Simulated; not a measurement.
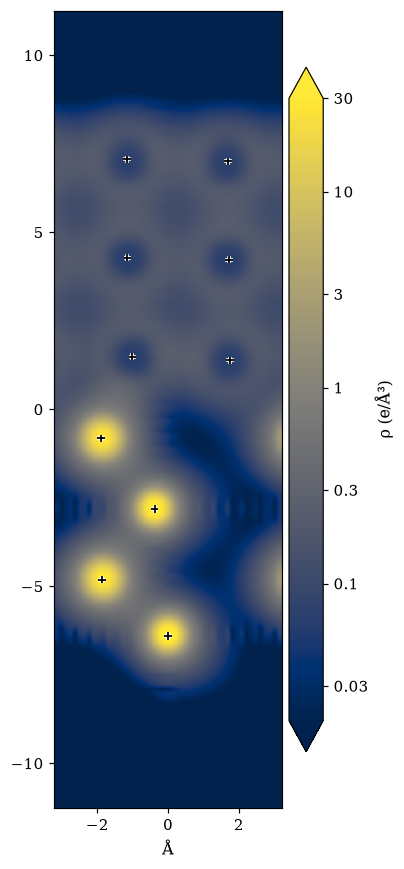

The valence charge density (pseudo) on a plane through atoms (crosses mark nuclei in the plane).

These are results of DFT PBE, scalar-relativistic, plane waves, PAW, not measurements.

Candidates:
A. AlGaN2 (interface cell), a = 3.22 Å, b = 5.24 Å, c = 29.68 Å, α = 90.00°, β = 90.00°, γ = 90.00°. 
B. Al5Ga2As2 (interface cell), a = 4.06 Å, b = 5.75 Å, c = 29.22 Å, α = 90.00°, β = 90.00°, γ = 90.00°. 
C. MnPt, a = 2.83 Å, b = 2.83 Å, c = 3.66 Å, α = 90.00°, β = 90.00°, γ = 90.00°. Space group P4/mmm; computed pressure about 5 GPa in this cell; spin-polarised.

Q: Which candidate gave the map?

A: Candidate B: Al5Ga2As2 on the (100) plane of the calculation cell, a cut from vacuum to vacuum, which holds Ga, As and Al. Ga–As (2.45 Å): ρ is about 0.49 e/Å³ halfway. Al–As (2.47 Å): ρ is about 0.46 e/Å³ halfway.

Timing: 3 timed runs behind this (inputs of 2 to 24 atoms) took 30 s to 8.3 min of wall time each, on 1 to 4 threads of Arm Neoverse V1 or Intel Xeon at 2.7 GHz. The hosts were shared with other jobs. The program was a development build.
